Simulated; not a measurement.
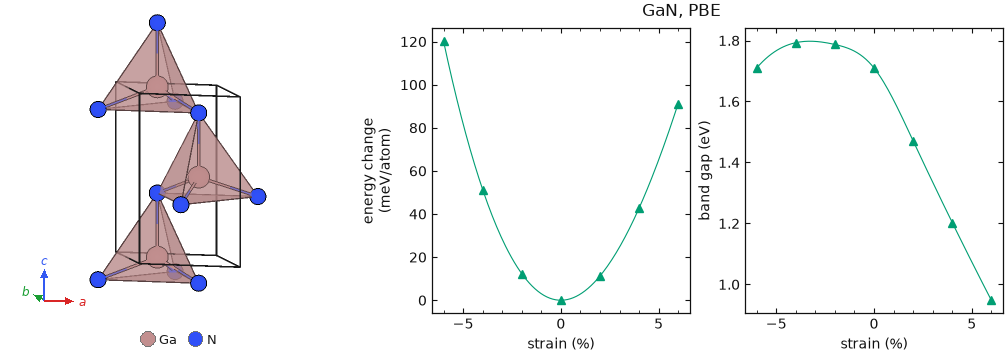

How it was computed, with an electronic-structure code: energy, stress and cell of a relaxed crystal along a series of strains, atoms and what the cell freedom names relaxed within the symmetry; plane waves with PAW datasets, Γ-centred k mesh; energies extrapolated to zero smearing. Level: PBE, no spin polarisation.

| setting | value |
| --- | --- |
| wave cutoff | 420 eV |
| k mesh | 12×12×6 |
| occupations | Gaussian |
| smearing width | 0.02 eV |
| strain kind | biaxial in the ab plane |
| cell freedom | length and tilt of c free |

Cell as given: a = 3.218 Å, b = 3.218 Å, c = 5.243 Å, α = 90.00°, β = 90.00°, γ = 120.00°; 4 atoms.

Figure. Energy change and band gap against strain for GaN, space group P6_3mc (No. 186). The cell is drawn beside the plot.

The energy rises on both sides of the starting structure, which is therefore the lowest of these points. The energy change is 120 meV/atom at strain −6 % and 91 meV/atom at 6 %; the lowest computed point is at strain 0 % (0 meV/atom). The band gap stays open and runs from 1.710 eV at strain −6 % to 0.948 eV at 6 %, with its largest value, 1.793 eV, at −4 %.

Input of one of the runs behind the figure:
```
crystal:
  lattice:
    - [3.2183708177, 0.0, 0.0]
    - [-1.6091854089, 2.7871908869, 0.0]
    - [0.0, 0.0, 5.2431684201]
  atoms:
    - { symbol: Ga, position: [0.6666666667, 0.3333333333, 0.4991348646] }
    - { symbol: Ga, position: [0.3333333333, 0.6666666667, 0.9991348646] }
    - { symbol: "N", position: [0.6666666667, 0.3333333333, 0.8758651354] }
    - { symbol: "N", position: [0.3333333333, 0.6666666667, 0.3758651354] }
basis:
  ecutwfc: 420
kpoints:
  mp_grid: { grid: [12, 12, 6] }
hamiltonian:
  xc: pbe
scf:
  occupations: { method: gaussian, width: 0.02 }
output:
  forces: true
  stress: true
  eigenvalues: true
```

Command:
```bash
dft run input.yaml --threads 1 --pin off --max-ram 2560MiB --backend cpu --events-out ev --progress --plain --runs-dir out
```

Wall-clock times with 4 atoms in the input: PBE single point, 3 s on one thread of Intel Xeon 6975P-C (Granite Rapids); PBE cell relaxation (6 runs), 57 to 77 s each on one thread of Arm Neoverse V2. This isn't a like-for-like benchmark. The hosts were shared, so the times are rough. The program was a development build.
